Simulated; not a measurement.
**What a change does: single-point calculation on C**

System: C (R-3m, 10 atoms in the cell).
Method of the first run: DFT, PBEsol, dispersion d3bjatm, plane waves, PAW, no spin polarisation.

The structure derives from an entry of the Crystallography Open Database. Text and figures count atoms from 1; the logs count them from 0 in places.

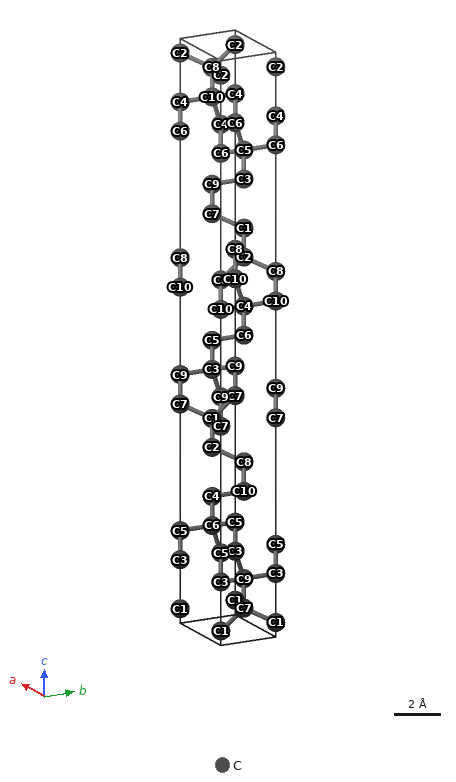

The structure as given in the input (ball-and-stick view of the cell 3 times as large as that of the calculation, set on its symmetry axes, seen at an oblique angle; atoms are numbered from 1 in the order of the input). An atom can appear more than once, as a periodic image.

**Input file, the first run**
```yaml
crystal:
  lattice:
    - [1.2534231687, 0.7236642039, 10.3165783492]
    - [-1.2534231687, 0.7236642039, 10.3165783492]
    - [0.0, -1.4473284077, 10.3165783492]
  atoms:
    - { symbol: C, position: [0.0248215789, 0.0248215789, 0.0248215789] }
    - { symbol: C, position: [0.9751784211, 0.9751784211, 0.9751784211] }
    - { symbol: C, position: [0.1086886328, 0.1086886328, 0.1086886328] }
    - { symbol: C, position: [0.8913113672, 0.8913113672, 0.8913113672] }
    - { symbol: C, position: [0.158365367, 0.158365367, 0.158365367] }
    - { symbol: C, position: [0.841634633, 0.841634633, 0.841634633] }
    - { symbol: C, position: [0.374863656, 0.374863656, 0.374863656] }
    - { symbol: C, position: [0.625136344, 0.625136344, 0.625136344] }
    - { symbol: C, position: [0.4253184939, 0.4253184939, 0.4253184939] }
    - { symbol: C, position: [0.5746815061, 0.5746815061, 0.5746815061] }
basis:
  ecutwfc: 420
kpoints:
  mp_grid: { grid: [12, 12, 12] }
hamiltonian:
  xc: pbesol
  dispersion: d3bjatm
scf:
  occupations: { method: gaussian, width: 0.02 }
output:
  forces: true
  eigenvalues: true
  stress: true
```

Launched with:
```bash
dft run input.yaml --threads 2 --pin off --max-ram 5120MiB --backend cpu --events-out ev --progress --plain --runs-dir out
```

Hardware: 2 threads of Intel Xeon (Granite Rapids), 32 GiB of memory available, shared host.

**Output, shortened to warnings, some set-up lines, iterations and results (the first run)**
```
Basis set: ecut = 420 eV, 1109 PW (Γ), FFT grids on a1−a3, a2−a3, a3, exchange–correlation on 36×36×144 points (8 copies of the dense FFT grid, shifted against one another)
Symmetry: 12 space group operations
k-points: 189 of 1728
Initial density: superposition of atomic densities (neutral atoms: chi_scale 0, normalization atom), corrected by the library's trained network
[...]
SCF iter   1: F=—  HF=-2467.778541 eV  |F-HF|=—  |Δ(HF+E_count)|=         —  Δρ=7.01e-3  dr2=2.41e-2  ethr=1.77e-3  ⟨swp⟩=6.1  Hψ=26637  notcnv=0  defer=29
SCF iter   2: F=—  HF=-2467.771093 eV  |F-HF|=—  |Δ(HF+E_count)|=   7.45e-3  Δρ=2.71e-3  dr2=3.11e-3  ethr=6.02e-5  ⟨swp⟩=2.8  Hψ=12096  notcnv=0  defer=659
SCF iter   3: F=—  HF=-2467.770288 eV  |F-HF|=—  |Δ(HF+E_count)|=   8.05e-4  Δρ=4.59e-4  dr2=1.80e-4  ethr=7.79e-6  ⟨swp⟩=2.5  Hψ=9533  notcnv=0  defer=470
SCF iter   4: F=—  HF=-2467.770250 eV  |F-HF|=—  |Δ(HF+E_count)|=   3.78e-5  Δρ=1.53e-4  dr2=4.01e-6  ethr=4.50e-7  ⟨swp⟩=2.0  Hψ=7368  notcnv=0  defer=470
SCF iter   5: F=—  HF=-2467.770257 eV  |F-HF|=—  |Δ(HF+E_count)|=   7.47e-6  Δρ=1.39e-5  dr2=6.59e-8  ethr=1.00e-8  ⟨swp⟩=2.8  Hψ=8892  notcnv=0  defer=470
SCF iter   6: F=-2467.770257 eV  HF=-2467.770257 eV  |F-HF|=6.04e-10  |Δ(HF+E_count)|=  5.00e-10  Δρ=3.60e-6  dr2=2.44e-9  ethr=1.65e-10  ⟨swp⟩=6.0  Hψ=21190  notcnv=0
SCF 1 converged in 6 iterations: F = -2467.770257 eV  dr2 = 2.44e-9
SCF converged after 6 iterations
Free energy (F): -2467.770257 eV
Harris-Foulkes:  -2467.770257 eV  (|F-HF|=6.04e-10)
Internal energy: -2467.770257 eV  (E = F + TS)
E sigma→0 (E₀):  -2467.770257 eV
Fermi energy:    15.775868 eV
--- Per-component energies (eV) ---
  E_band       = 176.128010
  E_kinetic    = 923.035576
  E_local      = -606.470698  (includes V_loc(G=0)·N_el)
  E_nonlocal   = 267.596502
  E_hartree    = 131.771154
  E_xc         = -484.587903
  E_vxc        = -603.462353  (∫ρ·V_xc dr)
  E_paw        = -953.569125  (= ΣΔE_a)
  E_vpaw       = -68.113247  (= ΣTr[D̂ρ^β])
  E_aug_tail   = 0.000088  (compensation charges beyond the density's cutoff)
  E_ewald      = -1744.599899
  E_disp       = -1.156956  (pairwise vdW)
  E_core_change = 0.211005  (= ΣΔE_core)
  E_smearing   = -0.000000  (= −TS)
  E_closure    = 0.000000  (closes the sum)
  Σ components = -2467.770257   (vs F -2467.770257, Δ=0.00e0)
--- Forces (eV/Å), atoms counted from 1 ---
  atom   1  C     -0.00000000    -0.00000000    -0.00035822
  atom   2  C      0.00000000     0.00000000     0.00035822
  atom   3  C     -0.00000000     0.00000000     0.00030090
  atom   4  C      0.00000000    -0.00000000    -0.00030090
  atom   5  C      0.00000000     0.00000000     0.00017082
  atom   6  C     -0.00000000    -0.00000000    -0.00017082
  atom   7  C      0.00000000     0.00000000    -0.00000738
  atom   8  C     -0.00000000    -0.00000000     0.00000738
  atom   9  C      0.00000000     0.00000000     0.00025190
  atom  10  C     -0.00000000    -0.00000000    -0.00025190
  max |Σ_I F_I| component: 9.25e-18 eV/Å
--- Stress (GPa, compression-positive) ---
       -2.921060       0.000000       0.000000
        0.000000      -2.921060       0.000000
        0.000000       0.000000      -2.918288
  P = ⅓ Tr σ = -2.9201 GPa (-29.201 kbar)
```

For the second run the input was changed thus:
```diff
-  dispersion: d3bjatm
+  convergence: { dr2_threshold: 1.0e-05 }
```

How does the second run compare with the first run?

The total energies belong to different models, so their difference says nothing on which is more stable or more accurate. The pressure goes from −2.92 to 0.00 GPa. The dispersion correction adds attraction between all atoms, which pulls the cell inwards and lowers the pressure. The number of SCF iterations is the same.

**Output, shortened to warnings, some set-up lines, iterations and results (the second run)**
```
Warning: scf.convergence.dr2_threshold = 1e-5 eV is looser than this run's default, which is 1e-7 eV or tighter. The error in the forces grows as the threshold's square root, so leave the key out unless less accurate forces are enough
Warning: output.stress: scf.convergence.dr2_threshold = 1e-5 eV is looser than the 1e-9 eV advised for a printed stress (1e-10 eV for each atom of the cell: 10). What an SCF threshold leaves in a stress goes as its square root, and in the free energy as the threshold itself, and one threshold admits the most on a small cell: of the crystals measured, under no hybrid functional and no lock of the …
Basis set: ecut = 420 eV, 1109 PW (Γ), FFT grids on a1−a3, a2−a3, a3, exchange–correlation on 36×36×144 points (8 copies of the dense FFT grid, shifted against one another)
Symmetry: 12 space group operations
k-points: 189 of 1728
Initial density: superposition of atomic densities (neutral atoms: chi_scale 0, normalization atom), corrected by the library's trained network
[...]
SCF iter   1: F=—  HF=-2466.621585 eV  |F-HF|=—  |Δ(HF+E_count)|=         —  Δρ=7.01e-3  dr2=2.41e-2  ethr=1.77e-3  ⟨swp⟩=6.1  Hψ=26637  notcnv=0  defer=29
SCF iter   2: F=—  HF=-2466.614137 eV  |F-HF|=—  |Δ(HF+E_count)|=   7.45e-3  Δρ=2.71e-3  dr2=3.11e-3  ethr=6.02e-5  ⟨swp⟩=2.8  Hψ=12096  notcnv=0  defer=659
SCF iter   3: F=—  HF=-2466.613336 eV  |F-HF|=—  |Δ(HF+E_count)|=   8.01e-4  Δρ=4.59e-4  dr2=1.80e-4  ethr=7.79e-6  ⟨swp⟩=2.5  Hψ=9534  notcnv=0  defer=470
SCF iter   4: F=-2466.613301 eV  HF=-2466.613299 eV  |F-HF|=2.09e-6  |Δ(HF+E_count)|=   3.75e-5  Δρ=1.53e-4  dr2=4.01e-6  ethr=4.49e-7  ⟨swp⟩=2.0  Hψ=7370  notcnv=0  defer=470
SCF iter   5: F=-2466.613301 eV  HF=-2466.613301 eV  |F-HF|=2.26e-8  |Δ(HF+E_count)|=   2.64e-6  Δρ=1.38e-5  dr2=6.50e-8  ethr=1.00e-8  ⟨swp⟩=2.8  Hψ=8866  notcnv=0  defer=470
SCF iter   6: F=-2466.613301 eV  HF=-2466.613301 eV  |F-HF|=5.83e-10  |Δ(HF+E_count)|=  2.92e-10  Δρ=3.58e-6  dr2=2.40e-9  ethr=1.63e-10  ⟨swp⟩=4.9  Hψ=18175  notcnv=0
SCF 1 converged in 6 iterations: F = -2466.613301 eV  dr2 = 2.40e-9
SCF converged after 6 iterations
Free energy (F): -2466.613301 eV
Harris-Foulkes:  -2466.613301 eV  (|F-HF|=5.83e-10)
Internal energy: -2466.613301 eV  (E = F + TS)
E sigma→0 (E₀):  -2466.613301 eV
Fermi energy:    15.775868 eV
--- Per-component energies (eV) ---
  E_band       = 176.128011
  E_kinetic    = 923.035574
  E_local      = -606.470703  (includes V_loc(G=0)·N_el)
  E_nonlocal   = 267.596510
  E_hartree    = 131.771153
  E_xc         = -484.587903
  E_vxc        = -603.462353  (∫ρ·V_xc dr)
  E_paw        = -953.569126  (= ΣΔE_a)
  E_vpaw       = -68.113249  (= ΣTr[D̂ρ^β])
  E_aug_tail   = 0.000088  (compensation charges beyond the density's cutoff)
  E_ewald      = -1744.599899
  E_core_change = 0.211005  (= ΣΔE_core)
  E_smearing   = -0.000000  (= −TS)
  E_closure    = -0.000000  (closes the sum)
  Σ components = -2466.613301   (vs F -2466.613301, Δ=0.00e0)
--- Forces (eV/Å), atoms counted from 1 ---
  atom   1  C     -0.00000000    -0.00000000    -0.00020845
  atom   2  C      0.00000000     0.00000000     0.00020845
  atom   3  C     -0.00000000    -0.00000000    -0.00000427
  atom   4  C      0.00000000     0.00000000     0.00000427
  atom   5  C      0.00000000     0.00000000     0.00017691
  atom   6  C     -0.00000000    -0.00000000    -0.00017691
  atom   7  C      0.00000000    -0.00000000    -0.00018760
  atom   8  C     -0.00000000     0.00000000     0.00018760
  atom   9  C      0.00000000     0.00000000     0.00019251
  atom  10  C     -0.00000000    -0.00000000    -0.00019251
  max |Σ_I F_I| component: 9.25e-18 eV/Å
--- Stress (GPa, compression-positive) ---
       -0.002266       0.000000       0.000000
        0.000000      -0.002266       0.000000
        0.000000       0.000000       0.001469
  P = ⅓ Tr σ = -0.0010 GPa (-0.010 kbar)
```

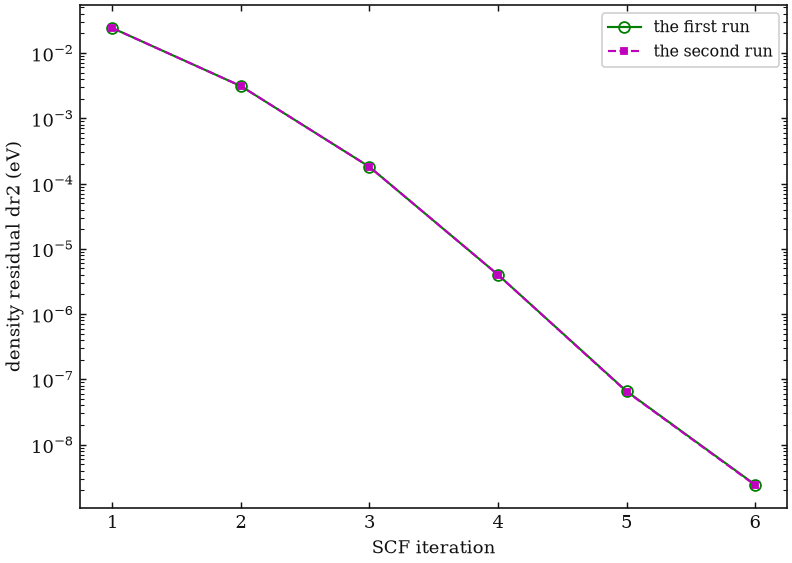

Convergence of the two runs: density residual dr2 against the SCF iteration. The first run takes 6 iterations in all, and the second run takes 6.

**The two runs side by side**

| quantity | the first run | the second run |
| --- | --- | --- |
| outcome | converged | converged |
| free energy per atom (eV) | −246.7770 | −246.6613 |
| gap on the mesh (eV) | 4.38 | 4.38 |
| pressure (GPa) | −2.92 | 0.00 |
| largest force (eV/Å) | 0.000 | 0.000 |
| SCF iterations | 6 | 6 |
| irreducible k-points | 189 | 189 |
| plane waves at Γ | 1109 | 1109 |
| wall time (shared host) | 4.5 s | 3.9 s |

For the second run: These settings are looser than, or depart from, a standard set-up, so the numbers are not reference values for this system. Warnings: the SCF threshold is loose for the printed forces; the SCF threshold is looser than advised for the printed stress. The mesh needn't hold the band edges, so the true gap of this method can differ.
